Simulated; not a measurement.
## Geometry relaxation, with input and output: Al₂₄P₂₅ (charge +2) (part 4 of 4)

Al₂₄P₂₅ (defect cell, 49 atoms in the cell, total charge +2); DFT PBE, scalar-relativistic, plane waves, PAW, spin-polarised; cutoff 420 eV, 2×2×2 k-mesh, Gaussian smearing of 0.01 eV, collinear spins. The structure derives from a Materials Project entry. It belongs to a series of runs on one base structure; here: P interstitial, charge +2, atoms relaxed at the host's cell.

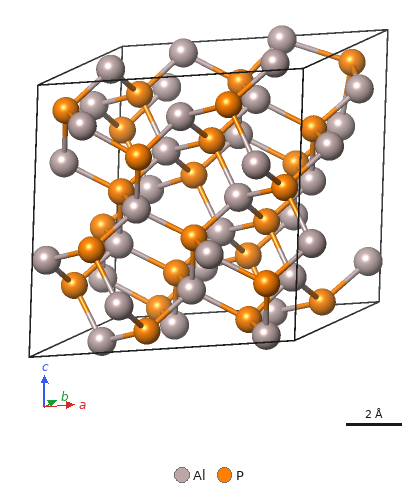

Figure 1. The geometry at step 3 of the log (ball-and-stick view of the cell of the calculation, seen slightly off an axis).

## Trajectory as extended XYZ (Å, eV, eV/Å), 5 frames, from step=1 to step=5
```
49
Lattice="-3.8876 6.7336 -6.3808 7.7752 0.0000 -6.3808 -3.8876 -6.7336 -6.3808" Properties=species:S:1:pos:R:3:forces:R:3 step=1 energy=-31830.09217
Al   -1.9342   -1.1153   -6.4038    0.0751   0.0491  -0.0093
Al   -3.8945    2.2569  -12.7886   -0.0229   0.0628  -0.0286
Al    3.9018    2.2443  -12.7886    0.0659  -0.0115  -0.0286
Al    1.9555   -1.1236  -12.8059   -0.0118   0.0058   0.0411
Al    1.9330   -1.1174   -6.4038   -0.0801   0.0405  -0.0093
Al   -0.0047    2.2553  -12.8059    0.0008  -0.0131   0.0411
Al    0.0012    2.2327   -6.4038    0.0050  -0.0896  -0.0093
Al    3.8910   -4.4797  -12.8273   -0.0071  -0.1481  -0.4055
Al   -5.8251   -1.1299  -12.8273   -0.1248   0.0802  -0.4055
Al   -0.0073   -4.5012  -12.7886   -0.0429  -0.0513  -0.0286
Al    1.9340    5.6096  -12.8273    0.1318   0.0680  -0.4055
Al   -1.9508   -1.1318  -12.8059    0.0109   0.0073   0.0411
Al   -3.8905    4.4957   -9.5771   -0.0139  -0.0053   0.0128
Al   -1.9363    1.1165   -9.5883   -0.0282  -0.0013   0.0865
Al    5.8386    1.1214   -9.5771    0.0024   0.0147   0.0128
Al    3.8769   -2.1160   -9.5563    0.0483   0.2987   0.1469
Al   -0.1060    4.4155   -9.5563   -0.2828  -0.1075   0.1469
Al    1.9350    1.1186   -9.5883    0.0130   0.0251   0.0865
Al   -1.9482   -5.6171   -9.5771    0.0116  -0.0094   0.0128
Al    2.0207    1.1692  -15.9070    0.5214   0.2979   0.1581
Al   -3.7710   -2.2995   -9.5563    0.2345  -0.1912   0.1469
Al   -2.0230    1.1654  -15.9070   -0.5187   0.3026   0.1581
Al    0.0022   -2.3346  -15.9070   -0.0027  -0.6005   0.1581
Al    0.0012   -2.2351   -9.5883    0.0152  -0.0238   0.0865
P    -1.9287   -1.1117   -4.0129   -0.0312  -0.0787  -0.0340
P    -3.8579    2.2636  -10.4004   -0.0676  -0.0512  -0.0266
P     3.8893    2.2093  -10.4004   -0.0106   0.0841  -0.0266
P     1.9240   -1.1107  -10.4172    0.0166  -0.0736  -0.0484
P     1.9271   -1.1144   -4.0129    0.0837   0.0124  -0.0340
P    -0.0001    2.2216  -10.4172    0.0555   0.0512  -0.0484
P     0.0016    2.2261   -4.0129   -0.0526   0.0663  -0.0340
P     3.8869   -4.3592  -10.4492   -0.0008  -0.5055   0.3401
P    -5.7186   -1.1866  -10.4492   -0.4374   0.2535   0.3401
P    -0.0314   -4.4729  -10.4004    0.0781  -0.0329  -0.0266
P     1.8317    5.5458  -10.4492    0.4382   0.2520   0.3401
P    -1.9239   -1.1109  -10.4172   -0.0721   0.0224  -0.0484
P    -3.8908    4.4825   -7.1932   -0.0096   0.0145   0.0863
P    -1.9390    1.1206   -7.2037   -0.0219   0.0086  -0.0037
P     5.8273    1.1283   -7.1932    0.0173   0.0011   0.0863
P     3.8663   -2.2366   -7.2045    0.0208  -0.0386   0.1538
P     0.0038    4.4666   -7.2045    0.0230   0.0373   0.1538
P     1.9399    1.1189   -7.2037    0.0183   0.0147  -0.0037
P    -1.9366   -5.6107   -7.1932   -0.0077  -0.0156   0.0863
P     1.9462    1.1285  -13.5620   -0.0286  -0.0119  -0.0354
P    -3.8701   -2.2300   -7.2045   -0.0438   0.0013   0.1538
P    -1.9504    1.1213  -13.5620    0.0246  -0.0189  -0.0354
P     0.0042   -2.2497  -13.5620    0.0040   0.0307  -0.0354
P    -0.0010   -2.2395   -7.2037    0.0035  -0.0232  -0.0037
P     0.0000    0.0000  -16.8741    0.0000   0.0000  -1.3023
49
Lattice="-3.8876 6.7336 -6.3808 7.7752 0.0000 -6.3808 -3.8876 -6.7336 -6.3808" Properties=species:S:1:pos:R:3:forces:R:3 step=2 energy=-31830.36600
Al   -1.9265   -1.1123   -6.3937   -0.0143  -0.0131  -0.0040
Al   -3.8865    2.2636  -12.8023    0.0136   0.0173   0.0132
Al    3.9036    2.2340  -12.8023    0.0081  -0.0204   0.0132
Al    1.9446   -1.1213  -12.7908    0.0246  -0.0196   0.0044
Al    1.9265   -1.1122   -6.3937    0.0185  -0.0058  -0.0040
Al   -0.0013    2.2447  -12.7908    0.0047   0.0311   0.0044
Al   -0.0001    2.2245   -6.3937   -0.0042   0.0189  -0.0040
Al    3.8889   -4.4991  -12.8481    0.0007   0.0457  -0.1084
Al   -5.8408   -1.1184  -12.8481    0.0392  -0.0235  -0.1084
Al   -0.0171   -4.4977  -12.8023   -0.0218   0.0032   0.0132
Al    1.9518    5.6175  -12.8481   -0.0399  -0.0222  -0.1084
Al   -1.9434   -1.1235  -12.7908   -0.0293  -0.0115   0.0044
Al   -3.8810    4.4946   -9.5799   -0.0066   0.0166  -0.0165
Al   -1.9306    1.1218   -9.5788    0.0179  -0.0192   0.0015
Al    5.8329    1.1137   -9.5799    0.0176  -0.0026  -0.0165
Al    3.8828   -2.1146   -9.5187   -0.0022   0.1443   0.0710
Al   -0.1101    4.4199   -9.5187   -0.1239  -0.0740   0.0710
Al    1.9368    1.1110   -9.5788   -0.0255  -0.0059   0.0015
Al   -1.9520   -5.6083   -9.5799   -0.0111  -0.0140  -0.0165
Al    2.0487    1.1828  -15.9201    0.1447   0.0790   0.0596
Al   -3.7727   -2.3053   -9.5187    0.1261  -0.0703   0.0710
Al   -2.0487    1.1828  -15.9201   -0.1408   0.0858   0.0596
Al    0.0000   -2.3656  -15.9201   -0.0039  -0.1648   0.0596
Al   -0.0062   -2.2328   -9.5788    0.0076   0.0251   0.0015
P    -1.9301   -1.1255   -4.0055    0.0073  -0.0165   0.0055
P    -3.8407    2.2686  -10.4172   -0.0251  -0.0190   0.0382
P     3.8850    2.1918  -10.4172   -0.0039   0.0312   0.0382
P     1.9293   -1.1246  -10.4030   -0.0243  -0.0080  -0.0249
P     1.9398   -1.1087   -4.0055    0.0106   0.0146   0.0055
P     0.0093    2.2331  -10.4030    0.0190  -0.0170  -0.0249
P    -0.0097    2.2342   -4.0055   -0.0180   0.0019   0.0055
P     3.8885   -4.3817  -10.4433   -0.0025  -0.4229   0.1914
P    -5.7389   -1.1767  -10.4433   -0.3650   0.2136   0.1914
P    -0.0443   -4.4604  -10.4172    0.0289  -0.0122   0.0382
P     1.8504    5.5584  -10.4433    0.3675   0.2093   0.1914
P    -1.9386   -1.1085  -10.4030    0.0052   0.0250  -0.0249
P    -3.8891    4.4725   -7.1978    0.0018   0.0040   0.0041
P    -1.9352    1.1168   -7.2000   -0.0189   0.0166   0.0045
P     5.8179    1.1318   -7.1978    0.0026  -0.0035   0.0041
P     3.8694   -2.2406   -7.1641    0.0146  -0.0059  -0.0581
P     0.0057    4.4713   -7.1641   -0.0022   0.0156  -0.0581
P     1.9348    1.1175   -7.2000    0.0238   0.0081   0.0045
P    -1.9288   -5.6043   -7.1978   -0.0044  -0.0005   0.0041
P     1.9438    1.1233  -13.5741   -0.0252  -0.0102   0.0016
P    -3.8751   -2.2307   -7.1641   -0.0124  -0.0097  -0.0581
P    -1.9447    1.1217  -13.5741    0.0214  -0.0167   0.0016
P     0.0009   -2.2450  -13.5741    0.0038   0.0269   0.0016
P     0.0004   -2.2343   -7.2000   -0.0049  -0.0247   0.0045
P     0.0000    0.0000  -17.0545    0.0000   0.0000  -0.5498
49
Lattice="-3.8876 6.7336 -6.3808 7.7752 0.0000 -6.3808 -3.8876 -6.7336 -6.3808" Properties=species:S:1:pos:R:3:forces:R:3 step=3 energy=-31830.47659
Al   -1.9298   -1.1163   -6.3940    0.0224   0.0132   0.0074
Al   -3.8782    2.2640  -12.7929    0.0009  -0.0134   0.0123
Al    3.8998    2.2266  -12.7929   -0.0120   0.0059   0.0123
Al    1.9467   -1.1257  -12.7892   -0.0145   0.0095  -0.0109
Al    1.9316   -1.1131   -6.3940   -0.0227   0.0128   0.0074
Al    0.0015    2.2488  -12.7892   -0.0010  -0.0173  -0.0109
Al   -0.0018    2.2294   -6.3940    0.0003  -0.0260   0.0074
Al    3.8883   -4.4970  -12.8534    0.0010   0.0478   0.0273
Al   -5.8387   -1.1188  -12.8534    0.0409  -0.0248   0.0273
Al   -0.0216   -4.4906  -12.7929    0.0111   0.0075   0.0123
Al    1.9504    5.6158  -12.8534   -0.0419  -0.0230   0.0273
Al   -1.9483   -1.1231  -12.7892    0.0155   0.0078  -0.0109
Al   -3.8758    4.4986   -9.5798    0.0025  -0.0234  -0.0040
Al   -1.9203    1.1209   -9.5732   -0.0225   0.0185  -0.0033
Al    5.8338    1.1073   -9.5798   -0.0215   0.0095  -0.0040
Al    3.8802   -2.1134   -9.5149   -0.0072   0.0524  -0.0860
Al   -0.1099    4.4171   -9.5149   -0.0418  -0.0324  -0.0860
Al    1.9309    1.1026   -9.5732    0.0273   0.0102  -0.0033
Al   -1.9579   -5.6059   -9.5798    0.0190   0.0139  -0.0040
Al    2.0598    1.1872  -15.9135   -0.0201  -0.0094  -0.0026
Al   -3.7704   -2.3037   -9.5149    0.0490  -0.0200  -0.0860
Al   -2.0581    1.1903  -15.9135    0.0182  -0.0127  -0.0026
Al   -0.0018   -2.3775  -15.9135    0.0019   0.0221  -0.0026
Al   -0.0106   -2.2235   -9.5732   -0.0048  -0.0288  -0.0033
P    -1.9298   -1.1330   -4.0047   -0.0101  -0.0010   0.0054
P    -3.8320    2.2685  -10.4063    0.0064   0.0137  -0.0079
P     3.8806    2.1843  -10.4063    0.0086  -0.0124  -0.0079
P     1.9251   -1.1296  -10.4050    0.0212  -0.0035   0.0212
P     1.9461   -1.1048   -4.0047    0.0059  -0.0082   0.0054
P     0.0157    2.2320  -10.4050   -0.0075   0.0201   0.0212
P    -0.0163    2.2378   -4.0047    0.0042   0.0092   0.0054
P     3.8887   -4.4296  -10.4208    0.0031  -0.1847   0.0666
P    -5.7805   -1.1529  -10.4208   -0.1615   0.0896   0.0666
P    -0.0486   -4.4528  -10.4063   -0.0150  -0.0013  -0.0079
P     1.8918    5.5825  -10.4208    0.1584   0.0951   0.0666
P    -1.9408   -1.1024  -10.4050   -0.0137  -0.0166   0.0212
P    -3.8883    4.4662   -7.1955    0.0003   0.0027  -0.0230
P    -1.9381    1.1172   -7.1943    0.0170  -0.0088  -0.0017
P     5.8120    1.1343   -7.1955    0.0022  -0.0017  -0.0230
P     3.8713   -2.2421   -7.1694    0.0047  -0.0075  -0.0100
P     0.0061    4.4737   -7.1694    0.0042   0.0078  -0.0100
P     1.9366    1.1198   -7.1943   -0.0161  -0.0103  -0.0017
P    -1.9237   -5.6005   -7.1955   -0.0025  -0.0011  -0.0230
P     1.9394    1.1183  -13.5703    0.0087   0.0056   0.0358
P    -3.8774   -2.2316   -7.1694   -0.0089  -0.0003  -0.0100
P    -1.9382    1.1204  -13.5703   -0.0092   0.0047   0.0358
P    -0.0012   -2.2387  -13.5703    0.0005  -0.0103   0.0358
P     0.0015   -2.2371   -7.1943   -0.0008   0.0191  -0.0017
P     0.0000    0.0000  -17.2344    0.0000   0.0000  -0.0806
49
Lattice="-3.8876 6.7336 -6.3808 7.7752 0.0000 -6.3808 -3.8876 -6.7336 -6.3808" Properties=species:S:1:pos:R:3:forces:R:3 step=4 energy=-31830.49823
Al   -1.9322   -1.1121   -6.4036    0.0229   0.0125  -0.0131
Al   -3.8922    2.2638  -12.7876   -0.0202   0.0015  -0.0118
Al    3.9067    2.2389  -12.7876    0.0114   0.0168  -0.0118
Al    1.9503   -1.1234  -12.7878   -0.0056  -0.0007   0.0232
Al    1.9292   -1.1173   -6.4036   -0.0223   0.0136  -0.0131
Al   -0.0023    2.2507  -12.7878    0.0034  -0.0045   0.0232
Al    0.0030    2.2294   -6.4036   -0.0006  -0.0261  -0.0131
Al    3.8873   -4.4804  -12.8361   -0.0036  -0.0189  -0.0344
Al   -5.8238   -1.1263  -12.8361   -0.0146   0.0125  -0.0344
Al   -0.0144   -4.5027  -12.7876    0.0088  -0.0182  -0.0118
Al    1.9365    5.6067  -12.8361    0.0181   0.0064  -0.0344
Al   -1.9481   -1.1273  -12.7878    0.0022   0.0052   0.0232
Al   -3.8759    4.4980   -9.5801   -0.0015  -0.0069  -0.0109
Al   -1.9270    1.1256   -9.5799   -0.0122   0.0075   0.0280
Al    5.8333    1.1077   -9.5801   -0.0052   0.0048  -0.0109
Al    3.8848   -2.1145   -9.5397   -0.0040   0.0378  -0.0352
Al   -0.1112    4.4216   -9.5397   -0.0307  -0.0224  -0.0352
Al    1.9384    1.1060   -9.5799    0.0126   0.0069   0.0280
Al   -1.9574   -5.6057   -9.5801    0.0068   0.0021  -0.0109
Al    2.0542    1.1881  -15.8915    0.0093   0.0011   0.0146
Al   -3.7736   -2.3071   -9.5397    0.0347  -0.0154  -0.0352
Al   -2.0561    1.1849  -15.8915   -0.0056   0.0075   0.0146
Al    0.0019   -2.3731  -15.8915   -0.0037  -0.0086   0.0146
Al   -0.0113   -2.2317   -9.5799   -0.0003  -0.0143   0.0280
P    -1.9258   -1.1296   -4.0149   -0.0122  -0.0124   0.0145
P    -3.8434    2.2686  -10.4027    0.0045   0.0086   0.0046
P     3.8864    2.1942  -10.4027    0.0052  -0.0082   0.0046
P     1.9246   -1.1290  -10.4026    0.0175  -0.0107  -0.0247
P     1.9412   -1.1030   -4.0149    0.0169  -0.0043   0.0145
P     0.0154    2.2312  -10.4026    0.0006   0.0205  -0.0247
P    -0.0153    2.2326   -4.0149   -0.0047   0.0168   0.0145
P     3.8859   -4.4654  -10.3922    0.0035  -0.0155   0.0026
P    -5.8101   -1.1326  -10.3922   -0.0152   0.0048   0.0026
P    -0.0430   -4.4628  -10.4027   -0.0097  -0.0004   0.0046
P     1.9242    5.5980  -10.3922    0.0117   0.0108   0.0026
P    -1.9400   -1.1023  -10.4026   -0.0181  -0.0098  -0.0247
P    -3.8872    4.4780   -7.1962   -0.0025  -0.0272   0.0387
P    -1.9371    1.1221   -7.2002   -0.0046  -0.0030   0.0048
P     5.8216    1.1274   -7.1962   -0.0223   0.0157   0.0387
P     3.8685   -2.2462   -7.1890    0.0054  -0.0090   0.0430
P     0.0110    4.4733   -7.1890    0.0050   0.0092   0.0430
P     1.9403    1.1165   -7.2002   -0.0003   0.0055   0.0048
P    -1.9345   -5.6054   -7.1962    0.0248   0.0114   0.0387
P     1.9443    1.1253  -13.5465   -0.0119  -0.0083  -0.0320
P    -3.8795   -2.2271   -7.1890   -0.0105  -0.0002   0.0430
P    -1.9467    1.1212  -13.5465    0.0131  -0.0061  -0.0320
P     0.0024   -2.2464  -13.5465   -0.0012   0.0144  -0.0320
P    -0.0032   -2.2386   -7.2002    0.0049  -0.0025   0.0048
P     0.0000    0.0000  -17.3140    0.0000   0.0000  -0.0360
49
Lattice="-3.8876 6.7336 -6.3808 7.7752 0.0000 -6.3808 -3.8876 -6.7336 -6.3808" Properties=species:S:1:pos:R:3:forces:R:3 step=5 energy=-31830.50039
Al   -1.9299   -1.1131   -6.4014    0.0031   0.0030   0.0032
Al   -3.8879    2.2634  -12.7868    0.0037  -0.0033   0.0020
Al    3.9041    2.2353  -12.7868   -0.0047  -0.0016   0.0020
Al    1.9482   -1.1242  -12.7850   -0.0068   0.0059  -0.0025
Al    1.9289   -1.1148   -6.4014   -0.0041   0.0012   0.0032
Al   -0.0005    2.2493  -12.7850   -0.0017  -0.0089  -0.0025
Al    0.0010    2.2279   -6.4014    0.0010  -0.0042   0.0032
Al    3.8878   -4.4803  -12.8440    0.0004  -0.0090   0.0058
Al   -5.8239   -1.1268  -12.8440   -0.0080   0.0042   0.0058
Al   -0.0162   -4.4987  -12.7868    0.0010   0.0049   0.0020
Al    1.9362    5.6070  -12.8440    0.0076   0.0048   0.0058
Al   -1.9477   -1.1251  -12.7850    0.0085   0.0030  -0.0025
Al   -3.8758    4.4961   -9.5793   -0.0014  -0.0010   0.0028
Al   -1.9269    1.1266   -9.5736   -0.0055   0.0006  -0.0050
Al    5.8316    1.1085   -9.5793   -0.0002   0.0017   0.0028
Al    3.8824   -2.1133   -9.5417    0.0009   0.0015  -0.0049
Al   -0.1110    4.4189   -9.5417   -0.0017   0.0000  -0.0049
Al    1.9391    1.1054   -9.5736    0.0033   0.0045  -0.0050
Al   -1.9559   -5.6046   -9.5793    0.0015  -0.0007   0.0028
Al    2.0549    1.1848  -15.8942   -0.0009  -0.0009  -0.0032
Al   -3.7714   -2.3056   -9.5417    0.0008  -0.0015  -0.0049
Al   -2.0536    1.1872  -15.8942    0.0012  -0.0004  -0.0032
Al   -0.0014   -2.3720  -15.8942   -0.0003   0.0012  -0.0032
Al   -0.0122   -2.2320   -9.5736    0.0022  -0.0051  -0.0050
P    -1.9266   -1.1307   -4.0115    0.0024   0.0024   0.0031
P    -3.8414    2.2681  -10.4016    0.0025   0.0000   0.0027
P     3.8849    2.1927  -10.4016   -0.0013  -0.0021   0.0027
P     1.9232   -1.1291  -10.4023   -0.0016  -0.0002   0.0035
P     1.9425   -1.1031   -4.0115   -0.0033   0.0009   0.0031
P     0.0163    2.2301  -10.4023    0.0010  -0.0013   0.0035
P    -0.0159    2.2338   -4.0115    0.0009  -0.0033   0.0031
P     3.8893   -4.4695  -10.3960   -0.0056  -0.0015   0.0031
P    -5.8154   -1.1335  -10.3960    0.0015   0.0056   0.0031
P    -0.0435   -4.4608  -10.4016   -0.0012   0.0022   0.0027
P     1.9261    5.6030  -10.3960    0.0041  -0.0041   0.0031
P    -1.9394   -1.1009  -10.4023    0.0006   0.0015   0.0035
P    -3.8879    4.4723   -7.1931    0.0029   0.0034  -0.0077
P    -1.9382    1.1203   -7.1959    0.0023   0.0026   0.0009
P     5.8171    1.1309   -7.1931    0.0015  -0.0042  -0.0077
P     3.8667   -2.2481   -7.1864    0.0028   0.0024  -0.0017
P     0.0136    4.4727   -7.1864   -0.0035   0.0012  -0.0017
P     1.9393    1.1183   -7.1959    0.0011  -0.0033   0.0009
P    -1.9292   -5.6032   -7.1931   -0.0044   0.0008  -0.0077
P     1.9423    1.1223  -13.5506    0.0039   0.0011  -0.0006
P    -3.8802   -2.2246   -7.1864    0.0007  -0.0037  -0.0017
P    -1.9431    1.1209  -13.5506   -0.0030   0.0028  -0.0006
P     0.0008   -2.2432  -13.5506   -0.0010  -0.0040  -0.0006
P    -0.0011   -2.2387   -7.1959   -0.0034   0.0007   0.0009
P     0.0000    0.0000  -17.3358    0.0000   0.0000  -0.0043
```

## Summary

- outcome: converged
- electrons treated: 195
- free energy: −31830.5004 eV
- Fermi energy: 5.851 eV
- gap on the k-point mesh: 0.32 eV
- net moment of the cell: 1.00 μB
- integrated absolute moment: 1.08 μB
- final volume: 1002.21 Å³
- largest force (length of the vector) at the end: 0.011 eV/Å
- hardware: 4 threads of AMD EPYC 7571, 32 GiB of memory available, shared host
- wall time: 9.7 min (CPU time 36 min)
- peak memory: 3 GiB
